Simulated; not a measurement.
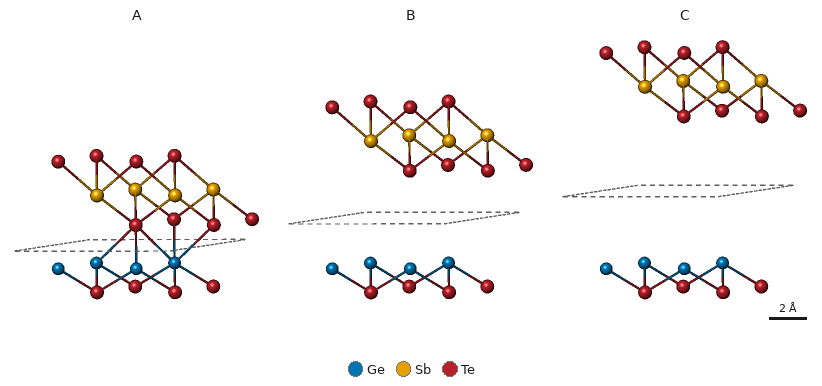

Frames of a one-coordinate scan of a crystal of GeSb2Te4 (R3m). The picture is a ball-and-stick view of the layers on both sides of the dashed plane, seen from the side, nearly along that plane.

Method: DFT PBE, scalar-relativistic, plane waves, PAW. Settings: plane-wave cutoff 420 eV; k-point mesh 9 × 9 × 3; occupations gaussian; smearing width 0.03 eV; no spin polarisation. Energies (free energies at the smearing named) are counted from the relaxed crystal.

Q: Which coordinate changes from frame to frame?

A: The crystal is pulled apart rigidly along the normal of the (0 0 −1) plane of the conventional cell, at a cut between a plane of Ge below and one of Te above, 2.20 Å apart. In the frames the opening is 0.00 Å (A), 3.00 Å (B), 6.00 Å (C). One cut stands in each cell, which starts 14.1 Å high; nothing is relaxed, and the dashed outline marks the cut. Their energies are 0.000 J/m², 0.290 J/m², 0.304 J/m².

Limits of the set-up: without a dispersion correction the spacing of layers or molecules that only dispersion holds together is unreliable.

Cost: 10 of the runs behind this (PBE single point; inputs of 7 atoms) took 20 to 29 s of wall time each (median 23 s), on 2 threads of Intel Xeon 6975P-C (Granite Rapids). The hosts were shared with other jobs. The program was a development build.
